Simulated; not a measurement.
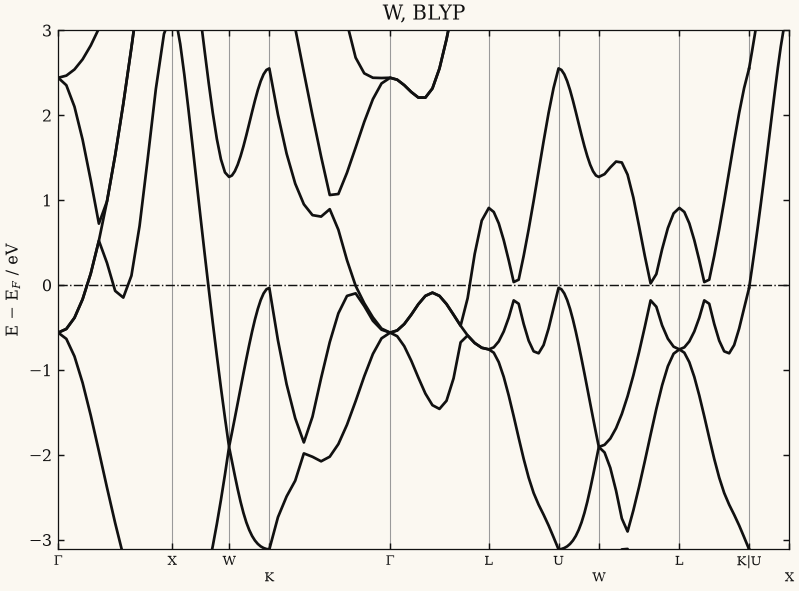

Band structure. Energies are counted from the Fermi level.

What lattice type does the k path imply?

A face-centred cubic lattice: the path Γ–X–W–K–Γ–L–U–W–L–K|U–X runs through the special points of its Brillouin zone.

Calculation on fcc W, space group Fm-3m, 1 atom in the primitive cell; cubic a = 4.060 Å.

BLYP, built-in PAW, no spin polarisation, no spin-orbit coupling, 11×11×11 k mesh, 420 eV cutoff, Fermi-Dirac smearing of 0.05 eV.

Does this material conduct, going by its bands?

A metal: bands cross the Fermi level along this path.

Which levels at L lie nearest to the Fermi level?

At L the nearest levels lie 0.76 eV below and 0.91 eV above the Fermi level.

Spin-orbit coupling is left out, which matters for W. The PAW data sets were made with another functional. The k mesh is thin for a metal, so its Fermi level is uncertain. The cell is at 5 GPa in this functional. This isn't the form of W at room conditions, which is bcc. Bands are joined in order of energy, so crossings between the computed points show as kinks or gaps.

The BLYP band structure behind this needed 0.94 s of wall time on 2 threads of Arm Neoverse V2, with a peak memory of 0.25 GiB. Command: `dft run input.yaml --threads 2 --pin off --max-ram 5632MiB --backend cpu --events-out ev --progress --plain --runs-dir out`. The host was shared with other jobs. The program was a development build.
